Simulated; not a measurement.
System: a slab cut from Ti₂O₃ (slab content Ti₈O₁₆), space group R-3c (No. 167).

The given structure:
```yaml
crystal:
  lattice:
    - [2.55030, 1.47240, 4.66880]
    - [-2.55030, 1.47240, 4.66880]
    - [0.00000, -2.94480, 4.66880]
  atoms:
    - { symbol: Ti, position: [0.84530, 0.84530, 0.84530] }
    - { symbol: Ti, position: [0.65470, 0.65470, 0.65470] }
    - { symbol: Ti, position: [0.15470, 0.15470, 0.15470] }
    - { symbol: Ti, position: [0.34530, 0.34530, 0.34530] }
    - { symbol: O, position: [0.06220, 0.43780, 0.75000] }
    - { symbol: O, position: [0.75000, 0.06220, 0.43780] }
    - { symbol: O, position: [0.43780, 0.75000, 0.06220] }
    - { symbol: O, position: [0.93780, 0.56220, 0.25000] }
    - { symbol: O, position: [0.25000, 0.93780, 0.56220] }
    - { symbol: O, position: [0.56220, 0.25000, 0.93780] }
```

Calculation: spacing and rumpling of the atomic planes of a slab cut from the relaxed bulk cell along the Miller plane (conventional indices), bottom to top, after all atoms relax, plane waves with PAW datasets, Γ-centred k mesh. Level: PBE, no spin polarisation.

- space group in which the indices count: 167
- Miller index h: 0
- Miller index k: 1
- Miller index l: 2
- top plane: O
- bottom plane: O
- planes: 12
- surface cell: (1, 1)
- slab thickness as cut: 8.88 Å
- vacuum: 15 Å
- surface area: 28.16 Å²
- surface a: 5.101 Å
- surface b: 5.52 Å
- surface angle: 90 °
- slab atoms: 24
- wave cutoff: 420 eV
- k mesh: 7×6×1
- occupations: Gaussian
- smearing width: 0.1 eV
- boundary: dipole corrected

Predict the spacing change of each pair of planes. The cases: 1–2; 2–3; 3–4; 4–5; 5–6; 6–7; 7–8; 8–9; 9–10; 10–11; 11–12.

The least value, −0.779 Å, is that of 2–3 and 10–11, and the largest, 0.450 Å, that of 1–2 and 11–12.

```tsv
pair of planes	spacing change (Å)	spacing to next (Å)	content of the two planes
1–2	0.450	1.853	O2 and O2
2–3	-0.779	-0.324	O2 and Ti2
3–4	0.351	1.063	Ti2 and O2
4–5	0.104	0.815	O2 and Ti2
5–6	0.311	0.766	Ti2 and O2
6–7	-0.528	0.875	O2 and O2
7–8	0.311	0.766	O2 and Ti2
8–9	0.104	0.815	Ti2 and O2
9–10	0.351	1.063	O2 and Ti2
10–11	-0.779	-0.324	Ti2 and O2
11–12	0.450	1.853	O2 and O2
```

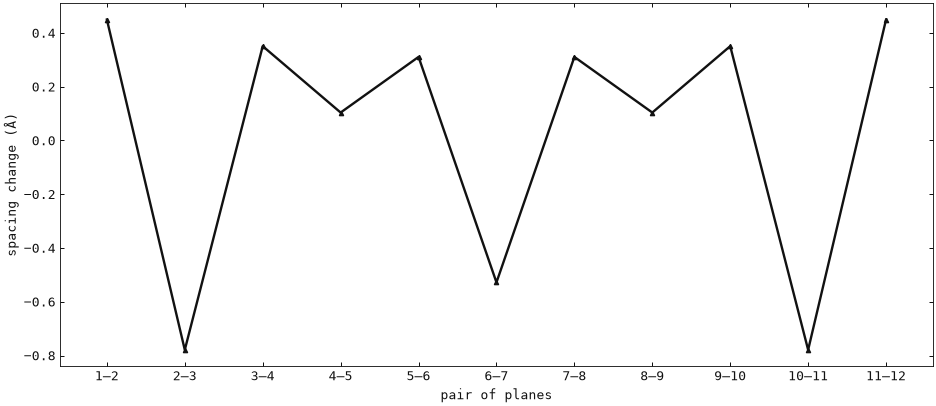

Limits of the calculation: k mesh lowers the symmetry; no spin polarisation, a magnetic state may lie lower; odd k mesh can miss points on the zone edge; the slab's middle relaxes too; xc potential rough in thin density.

Wall time of the runs: PBE single point (2 runs, 10 to 24 atoms), 21 to 67 s each; PBE cell relaxation (10 atoms), 2.6 min; PBE relaxation (24 atoms), 8.8 min. They ran on 4 threads of Intel Xeon Platinum 8259CL (Skylake/Cascade Lake). Launch command: `dft run input.yaml --threads 4 --pin off --max-ram 10240MiB --backend cpu --events-out ev --progress --plain --runs-dir out`. Each time covers all that its run computed. The hosts were shared, and the program was a development build.
